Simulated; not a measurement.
**BaBiClO$_{2}$: single-point calculation**

BaBiClO$_{2}$ (I4mm, 5 atoms in the cell), computed with DFT PBE, spin-orbit coupling, plane waves, PAW.

The structure derives from a Materials Project entry. Figures and captions count atoms from 1; the log counts them from 0 in places.

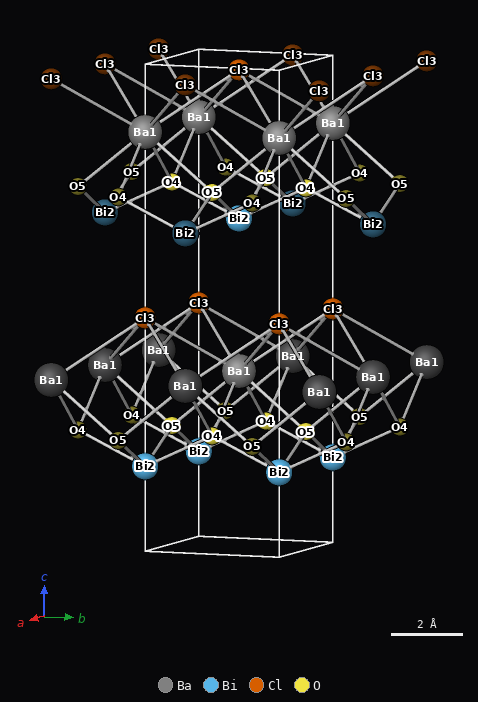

*The structure (ball-and-stick view of the cell 2 times as large as that of the calculation, set on its symmetry axes, seen slightly off an axis; neighbours outside the cell are drawn fainter; atoms are numbered from 1 in the order of the input).*

**Input file**
```yaml
crystal:
  lattice:
    - [-2.043569575, 2.043569575, 6.9359854048]
    - [2.043569575, -2.043569575, 6.9359854048]
    - [2.043569575, 2.043569575, -6.9359854048]
  atoms:
    - { symbol: Ba, position: [0.8608734859, 0.8608734859, 0.0] }
    - { symbol: Bi, position: [0.174280466, 0.174280466, 0.0] }
    - { symbol: Cl, position: [0.47922953, 0.47922953, 0.0] }
    - { symbol: O, position: [0.7428077591, 0.2428077591, 0.5] }
    - { symbol: O, position: [0.2428077591, 0.7428077591, 0.5] }
basis:
  ecutwfc: 420
  ecutrho_ratio: 4
kpoints:
  mp_grid: { grid: [10, 10, 10] }
hamiltonian:
  xc: pbe
scf:
  occupations: { method: gaussian, width: 0.05 }
output:
  forces: true
  stress: true
  eigenvalues: true
  populations: true
  eigenstates:
    kpoints:
      - [0.0, 0.0, -0.5]
      - [-0.00390293, 0.00390293, -0.49609707]
      - [0.00390293, -0.00390293, -0.50390293]
      - [0.00390293, -0.00390293, -0.49609707]
      - [-0.00390293, 0.00390293, -0.50390293]
      - [0.013246756, 0.013246756, -0.513246756]
      - [-0.013246756, -0.013246756, -0.486753244]
      - [0.0, 0.0, -0.494480423]
      - [0.0, 0.0, -0.505519577]
      - [0.006607083, 0.01212666, -0.506607083]
      - [-0.006607083, -0.01212666, -0.493392917]
      - [0.01212666, 0.006607083, -0.506607083]
      - [-0.01212666, -0.006607083, -0.493392917]
      - [0.007648018, 0.007648018, -0.503141303]
      - [-0.007648018, -0.007648018, -0.496858697]
      - [0.416666667, -0.5, -0.5]
      - [0.412763736, -0.49609707, -0.49609707]
      - [0.420569597, -0.50390293, -0.50390293]
      - [0.420569597, -0.50390293, -0.49609707]
      - [0.412763736, -0.49609707, -0.50390293]
      - [0.429913423, -0.486753244, -0.513246756]
      - [0.40341991, -0.513246756, -0.486753244]
      - [0.416666667, -0.5, -0.494480423]
      - [0.416666667, -0.5, -0.505519577]
      - [0.423273749, -0.48787334, -0.506607083]
      - [0.410059584, -0.51212666, -0.493392917]
      - [0.428793326, -0.493392917, -0.506607083]
      - [0.404540007, -0.506607083, -0.493392917]
      - [0.424314685, -0.492351982, -0.503141303]
      - [0.409018648, -0.507648018, -0.496858697]
    de_dk: true
    e_range: [-1.351147382492, 1.338945544963]
magnetization:
  noncollinear: true
  spin_orbit: true
```

Hardware: 8 threads of Arm Neoverse V2, 24 GiB of memory available, shared host.

Launched with:
```bash
dft run input.yaml --threads 8 --pin off --max-ram 15360MiB --backend cpu --events-out ev --progress --plain --runs-dir out
```

**Log**
```
basis.fft_grid_basis auto: the FFT boxes are laid along the combinations [[1, 0, 1], [0, 1, 1], [0, 0, 1]] of the cell's own vectors, 4.087, 4.087 and 7.514 Å long. The dense box has 30×30×54 points. Along the cell's own vectors, as sized, it would have 54×54×54, 3.24 times as many. Of the 8 symmetry operations that the crystal satisfies within crystal.symmetry.tolerance (time reversal apart; of a slab, those that keep its plane) the dense box along the cell's own vectors carries 8, and the one as laid loses 6 of those. basis.fft_grid_basis: typed keeps the cell's own vectors: state it where this run's energies or levels are differenced outside the engine with another run's, or held beside a run that keeps those vectors.
Engine: dft, aarch64-unknown-linux-gnu
Pseudopotentials: kind: paw_fr
Pseudopotential: Ba, paw_fr, valence charge 10, recommended cutoff 420 eV (normal), Ba.paw#standard-fr
Pseudopotential: Bi, paw_fr, valence charge 15, recommended cutoff 420 eV (normal), Bi.paw#standard-fr
Pseudopotential: Cl, paw_fr, valence charge 7, recommended cutoff 420 eV (normal), Cl.paw#standard-fr
Pseudopotential: O, paw_fr, valence charge 6, recommended cutoff 420 eV (normal), O.paw#standard-fr
Functional definition: PBE
  parameter kappa = 0.804
  parameter beta = 0.06672455060314922
  exchange = pbe_x(kappa = kappa, mu = beta*pi^2/3)
  correlation = pbe_c(beta = beta)
non-collinear run that drives no moment, with spin-orbit: no starting moment large enough to seed its density (crystal.atoms[].spin), no starting occupations that ask for one, no magnetisation constraint and no magnetic field, so the semilocal B_xc is pinned to zero
Crystal: 5 atoms, lattice volume = 115.864 Å³
Basis set: ecut = 420 eV, 2267 PW (Γ), FFT grids on a1+a3, a2+a3, a3, exchange–correlation on 60×60×108 points (8 copies of the dense FFT grid, shifted against one another)
Bands: 54, of which v1, the nominal top of the filled ones, is band 44 counted from 1 (43 counted from 0)
Symmetry: 8 space group operations + 8 with time reversal
Magnetic group: BNS 107.228 (UNI 888), of the structure as read, at distance tolerance 4.9e-5 Å
k-points: 102 of 1000 (time reversal used)
Projection manifold: j_resolved (fully-relativistic pseudo-atomic orbitals)
Non-local potential: Ba, projectors of the file, l = 0: 3, l = 1: 4, l = 2: 4, l = 3: 4
Non-local potential: Bi, projectors of the file, l = 0: 2, l = 1: 4, l = 2: 4, l = 3: 4
Non-local potential: Cl, projectors of the file, l = 0: 2, l = 1: 4, l = 2: 4
Non-local potential: O, projectors of the file, l = 0: 2, l = 1: 4, l = 2: 2
PAW form: soft (Blöchl's): semilocal exchange-correlation on the pseudo side does not see the compensation charge
PAW one-centre angular grid: Ba, 194 points (default); XC on 64 Gauss nodes
PAW one-centre angular grid: Bi, 590 points (default); XC on 96 Gauss nodes
PAW one-centre angular grid: Cl, 110 points (default); XC on 64 Gauss nodes
PAW one-centre angular grid: O, 110 points (default); XC on 64 Gauss nodes
Initial density: superposition of atomic densities (chi_scale 0.1, normalization cell, long waves kept (reshape's long-wave potential 0.08 eV rms))
Initial wavefunctions: pseudopotential atomic-orbital guess
Functional: x = pbe(κ = 0.804, μ = 0.2195149727645171), c = pbe(β = 0.06672455060314922)
SCF iter   1: F=—  HF=-20614.455376 eV  |F-HF|=—  |Δ(HF+E_count)|=         —  Δρ=4.90e-2  dr2=9.59e0  dr2_m=0.00e0 (ungated)  ethr=3.10e-3  |M|=0.00e0 ∫|m|=0.00e0 μB  |m|>n=0.0e0 m-floor=0.0e0 τ_xc=0.0e0  β_m=0.30  ⟨swp⟩=12.3  Hψ=35842  notcnv=0  defer=18
preconditioner: auto → Resta (q_TF=auto, 2.322 Å⁻¹)  ε∞=3.4  [insulator: Δε(μ)=2.266 eV  Ē_g=14.423 eV  σ=0.050 eV  W_gap=1.00  n_scr=24 (ndim 8)  ℏωp=22.4 eV  f_vac=0.000  D(μ)=0.00/eV (n_scr^D=0)  ε∞_Penn≈3.4]
spin=Noncollinear: Resta preconditioning applied to the charge; magnetization (m_x, m_y, m_z) channels mix plain (no charge-response kernel on spin).
SCF iter   2: F=—  HF=-20612.688053 eV  |F-HF|=—  |Δ(HF+E_count)|=    1.77e0  Δρ=3.20e-2  dr2=3.88e0  dr2_m=0.00e0 (ungated)  ethr=3.10e-3  |M|=0.00e0 ∫|m|=0.00e0 μB  |m|>n=0.0e0 m-floor=0.0e0 τ_xc=0.0e0  β_m=0.55  ⟨swp⟩=4.3  Hψ=10078  notcnv=0  defer=422
SCF iter   3: F=—  HF=-20611.486269 eV  |F-HF|=—  |Δ(HF+E_count)|=    1.20e0  Δρ=1.24e-2  dr2=2.04e-1  dr2_m=0.00e0 (ungated)  ethr=3.10e-3  |M|=0.00e0 ∫|m|=0.00e0 μB  |m|>n=0.0e0 m-floor=0.0e0 τ_xc=0.0e0  β_m=0.60  ⟨swp⟩=7.6  Hψ=16595  notcnv=0  defer=489
SCF iter   4: F=—  HF=-20611.459396 eV  |F-HF|=—  |Δ(HF+E_count)|=   2.69e-2  Δρ=6.91e-3  dr2=6.23e-2  dr2_m=0.00e0 (ungated)  ethr=4.64e-4  |M|=0.00e0 ∫|m|=0.00e0 μB  |m|>n=0.0e0 m-floor=0.0e0 τ_xc=0.0e0  β_m=0.56  ⟨swp⟩=6.2  Hψ=12440  notcnv=0  defer=472
SCF iter   5: F=—  HF=-20611.454385 eV  |F-HF|=—  |Δ(HF+E_count)|=   5.01e-3  Δρ=2.03e-3  dr2=5.74e-3  dr2_m=0.00e0 (ungated)  ethr=1.41e-4  |M|=0.00e0 ∫|m|=0.00e0 μB  |m|>n=0.0e0 m-floor=0.0e0 τ_xc=0.0e0  β_m=0.71  ⟨swp⟩=3.5  Hψ=8027  notcnv=0  defer=468
SCF iter   6: F=—  HF=-20611.457088 eV  |F-HF|=—  |Δ(HF+E_count)|=   2.70e-3  Δρ=4.46e-4  dr2=2.84e-4  dr2_m=0.00e0 (ungated)  ethr=1.31e-5  |M|=0.00e0 ∫|m|=0.00e0 μB  |m|>n=0.0e0 m-floor=0.0e0 τ_xc=0.0e0  β_m=0.84  ⟨swp⟩=2.5  Hψ=7796  notcnv=0  defer=466
SCF iter   7: F=—  HF=-20611.457448 eV  |F-HF|=—  |Δ(HF+E_count)|=   3.60e-4  Δρ=1.18e-4  dr2=1.65e-5  dr2_m=0.00e0 (ungated)  ethr=6.46e-7  |M|=0.00e0 ∫|m|=0.00e0 μB  |m|>n=0.0e0 m-floor=0.0e0 τ_xc=0.0e0  β_m=0.92  ⟨swp⟩=2.1  Hψ=7784  notcnv=0  defer=466
SCF iter   8: F=—  HF=-20611.457475 eV  |F-HF|=—  |Δ(HF+E_count)|=   2.74e-5  Δρ=1.95e-5  dr2=5.32e-7  dr2_m=0.00e0 (ungated)  ethr=3.76e-8  |M|=0.00e0 ∫|m|=0.00e0 μB  |m|>n=0.0e0 m-floor=0.0e0 τ_xc=0.0e0  β_m=0.96  ⟨swp⟩=2.1  Hψ=8605  notcnv=0  defer=466
SCF iter   9: F=—  HF=-20611.457613 eV  |F-HF|=—  |Δ(HF+E_count)|=   1.38e-4  Δρ=5.14e-6  dr2=3.82e-8  dr2_m=0.00e0 (ungated)  ethr=1.21e-9  |M|=0.00e0 ∫|m|=0.00e0 μB  |m|>n=0.0e0 m-floor=0.0e0 τ_xc=0.0e0  β_m=0.95  ⟨swp⟩=2.0  Hψ=9757  notcnv=0  defer=466
SCF iter  10: F=—  HF=-20611.457613 eV  |F-HF|=—  |Δ(HF+E_count)|=   3.54e-8  Δρ=1.34e-6  dr2=2.92e-9  dr2_m=0.00e0 (ungated)  ethr=8.69e-11  |M|=0.00e0 ∫|m|=0.00e0 μB  |m|>n=0.0e0 m-floor=0.0e0 τ_xc=0.0e0  β_m=0.98  ⟨swp⟩=2.0  Hψ=9241  notcnv=0  defer=466
SCF iter  11: F=—  HF=-20611.457613 eV  |F-HF|=—  |Δ(HF+E_count)|=   2.92e-9  Δρ=4.17e-7  dr2=3.05e-10  dr2_m=0.00e0 (ungated)  ethr=6.63e-12  |M|=0.00e0 ∫|m|=0.00e0 μB  |m|>n=0.0e0 m-floor=0.0e0 τ_xc=0.0e0  β_m=0.99  ⟨swp⟩=2.0  Hψ=9269  notcnv=0  defer=466
SCF iter  12: F=—  HF=-20611.457613 eV  |F-HF|=—  |Δ(HF+E_count)|=  1.67e-10  Δρ=1.51e-7  dr2=3.56e-11  dr2_m=0.00e0 (ungated)  ethr=1.00e-12  |M|=0.00e0 ∫|m|=0.00e0 μB  |m|>n=0.0e0 m-floor=0.0e0 τ_xc=0.0e0  β_m=0.95  ⟨swp⟩=2.0  Hψ=9212  notcnv=0  defer=466
SCF iter  13: F=-20611.457613 eV  HF=-20611.457613 eV  |F-HF|=7.28e-12  |Δ(HF+E_count)|=  1.46e-11  Δρ=3.15e-8  dr2=1.54e-12  dr2_m=0.00e0 (ungated)  ethr=1.00e-12  |M|=0.00e0 ∫|m|=0.00e0 μB  |m|>n=0.0e0 m-floor=0.0e0 τ_xc=0.0e0  ⟨swp⟩=19.4  Hψ=43993  notcnv=0
SCF 1 converged in 13 iterations: F = -20611.457613 eV  dr2 = 1.54e-12
  greatest PAW one-centre occupation: 0.991 electrons in one spin orbital (limit 2), on the Bi atom at site 1 (counted from 0), in its partial waves of l = 2
```

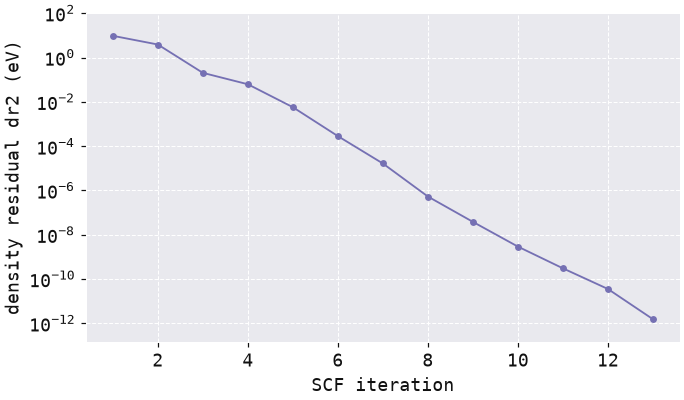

*Convergence of the self-consistent field: density residual dr2 against the SCF iteration.*

The residual falls at every step.

```
NSCF: frozen V_eff on 30 k-points
SCF converged after 13 iterations
Magnetization: |M| = 0.0000 μB,  M = (+0.0000, +0.0000, +0.0000) μB
Absolute magnetization: 0.0000 μB (∫|m|)
  site 0: m = (+0.0000, +0.0000, +0.0000) μB, |m| = 0.0000 μB  (R = 1.08 Å)
  site 1: m = (+0.0000, +0.0000, +0.0000) μB, |m| = 0.0000 μB  (R = 0.93 Å)
  site 2: m = (+0.0000, +0.0000, +0.0000) μB, |m| = 0.0000 μB  (R = 1.37 Å)
  site 3: m = (+0.0000, +0.0000, +0.0000) μB, |m| = 0.0000 μB  (R = 0.93 Å)
  site 4: m = (+0.0000, +0.0000, +0.0000) μB, |m| = 0.0000 μB  (R = 0.93 Å)
Free energy (F): -20611.457613 eV
Harris-Foulkes:  -20611.457613 eV  (|F-HF|=7.28e-12)
Internal energy: -20611.457613 eV  (E = F + TS)
E sigma→0 (E₀):  -20611.457613 eV
Fermi energy:    6.861210 eV
--- Per-component energies (eV) ---
  E_band       = -201.566056
  E_kinetic    = 982.052164
  E_local      = -3487.688218  (includes V_loc(G=0)·N_el)
  E_nonlocal   = 746.536592
  E_hartree    = 1271.012771
  E_xc         = -575.695944
  E_vxc        = -591.857658  (∫ρ·V_xc dr)
  E_paw        = -16912.222121  (= ΣΔE_a)
  E_vpaw       = -392.639113  (= ΣTr[D̂ρ^β])
  E_aug_tail   = 0.004623  (compensation charges beyond the density's cutoff)
  E_ewald      = -2635.457480
  E_smearing   = -0.000000  (= −TS)
  E_closure    = 0.000000  (closes the sum)
  Σ components = -20611.457613   (vs F -20611.457613, Δ=0.00e0)
--- Forces (eV/Å), atoms counted from 1 ---
  atom   1  Ba    -0.00000000     0.00000000     0.08990767
  atom   2  Bi     0.00000000     0.00000000    -0.11644837
  atom   3  Cl    -0.00000000    -0.00000000    -0.04916612
  atom   4  O      0.00000000     0.00000000     0.03785390
  atom   5  O      0.00000000     0.00000000     0.03785390
  max |Σ_I F_I| component: 9.75e-7 eV/Å
--- Stress (GPa, compression-positive) ---
       -0.115726       0.000000      -0.000000
        0.000000      -0.115726       0.000000
       -0.000000       0.000000       0.009534
  P = ⅓ Tr σ = -0.0740 GPa (-0.740 kbar)
--- Band table (eV; the first three rows and the last of 102) ---
  k-point 0: bands = ["-19.0248", "-19.0248", "-17.3234", "-17.3234", "-17.2866", "-17.2866", "-14.4325", "-14.4325", "-14.3639", "-14.3639", "-14.2778", "-14.2778", "-11.1010", "-11.1010", "-9.2189", "-9.2189", "-7.5933", "-7.5933", "-5.4757", "-5.4757", "-3.5694", "-3.5694", "-3.4705", "-3.4705", "-1.3807", "-1.3807", "2.1201", "2.1201", "2.6766", "2.6766", "3.7762", "3.7762", "4.4416", "4.4416", "4.5439", "4.5439", "4.7209", "4.7209", "5.3256", "5.3256", "5.5326", "5.5326", "5.6130", "5.6130", "7.8367", "7.8367", "11.2056", "11.2056", "11.4822", "11.4822", "11.8161", "11.8161", "12.5349", "12.5349"]
  k-point 1: bands = ["-19.0126", "-19.0125", "-17.3303", "-17.3215", "-17.2883", "-17.2740", "-14.4555", "-14.4102", "-14.3638", "-14.3466", "-14.2908", "-14.2722", "-11.0333", "-11.0151", "-9.3306", "-9.2983", "-7.6025", "-7.5763", "-5.4943", "-5.4679", "-3.5823", "-3.5806", "-3.5202", "-3.4930", "-1.5846", "-1.5805", "1.9508", "2.3509", "2.6770", "2.7470", "3.9413", "3.9764", "4.3114", "4.3422", "4.4339", "4.4482", "4.7483", "4.7531", "5.2544", "5.2953", "5.5338", "5.5997", "5.6428", "5.6439", "7.7563", "8.3890", "11.1138", "11.1518", "11.4207", "11.4550", "11.9332", "12.0271", "12.3571", "12.5308"]
  k-point 2: bands = ["-18.9806", "-18.9803", "-17.3371", "-17.3238", "-17.2804", "-17.2579", "-14.4620", "-14.4090", "-14.3358", "-14.3293", "-14.3084", "-14.2677", "-10.8246", "-10.7961", "-9.5787", "-9.5264", "-7.5817", "-7.5477", "-5.5563", "-5.4627", "-3.6771", "-3.6410", "-3.5924", "-3.5400", "-2.1866", "-2.1391", "1.9840", "2.5443", "2.9934", "3.1099", "4.0678", "4.0907", "4.1867", "4.2269", "4.2589", "4.2746", "4.8108", "4.8127", "5.0110", "5.0403", "5.6344", "5.6813", "5.7172", "5.7382", "8.0970", "9.2030", "10.6596", "10.9464", "11.4944", "11.5020", "12.2908", "12.2936", "12.4354", "12.4699"]
  k-point 101: bands = ["-19.0247", "-19.0247", "-17.3233", "-17.3233", "-17.2867", "-17.2867", "-14.4325", "-14.4325", "-14.3636", "-14.3636", "-14.2778", "-14.2778", "-11.1083", "-11.1083", "-9.2189", "-9.2189", "-7.5804", "-7.5804", "-5.4771", "-5.4771", "-3.5712", "-3.5712", "-3.4461", "-3.4461", "-1.4230", "-1.4230", "2.1448", "2.1448", "2.7083", "2.7083", "3.8188", "3.8188", "4.4228", "4.4228", "4.5158", "4.5158", "4.7298", "4.7298", "5.3076", "5.3076", "5.5130", "5.5130", "5.5987", "5.5987", "7.6838", "7.6838", "11.0484", "11.0484", "11.4168", "11.4168", "11.6536", "11.6536", "12.7056", "12.7056"]
--- Löwdin populations: 5 sites ---
  site symbol       q [e]
     0     Ba      8.2853
     1     Bi     13.7007
     2     Cl      7.7030
     3      O      6.9594
     4      O      6.9594
  spilling = 0.008912 (of n_electrons = 44.000000)
```

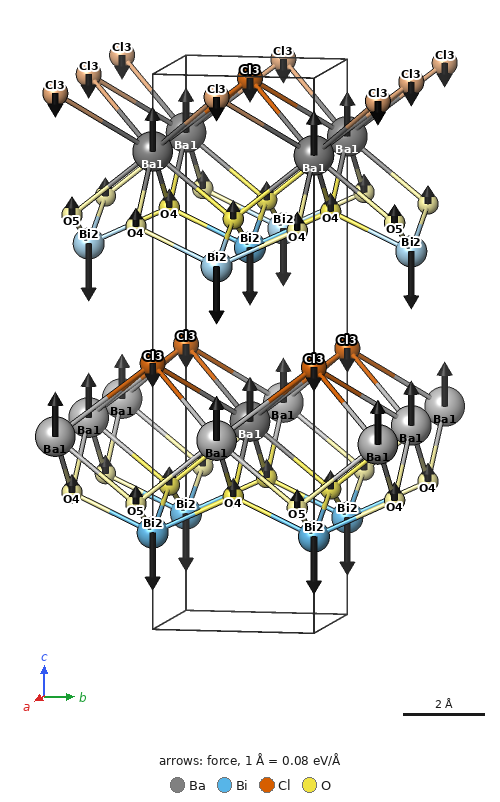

*Forces on the atoms as black arrows (ball-and-stick view of the cell 2 times as large as that of the calculation, set on its symmetry axes, seen slightly off an axis; neighbours outside the cell are drawn fainter; atoms are numbered from 1 in the order of the input).*

The largest act on Bi2 (0.12 eV/Å); Ba1 (0.09 eV/Å); Cl3 (0.05 eV/Å); O4, O5 (0.04 eV/Å). The geometry is not a stationary point of this energy.

**Summary**

```tsv
quantity	value
outcome	converged
space group (tolerance 0.01 Å)	I4mm (107)
electrons treated	44
free energy	−20611.4576 eV
Fermi energy	6.861 eV
gap on the k-point mesh	1.50 eV
net moment of the cell	0.00 μB
integrated absolute moment	0.00 μB
pressure	−0.07 GPa
largest force (length of the vector)	0.116 eV/Å
wall time	46 s (CPU time 6 min)
peak memory	1.9 GiB
```
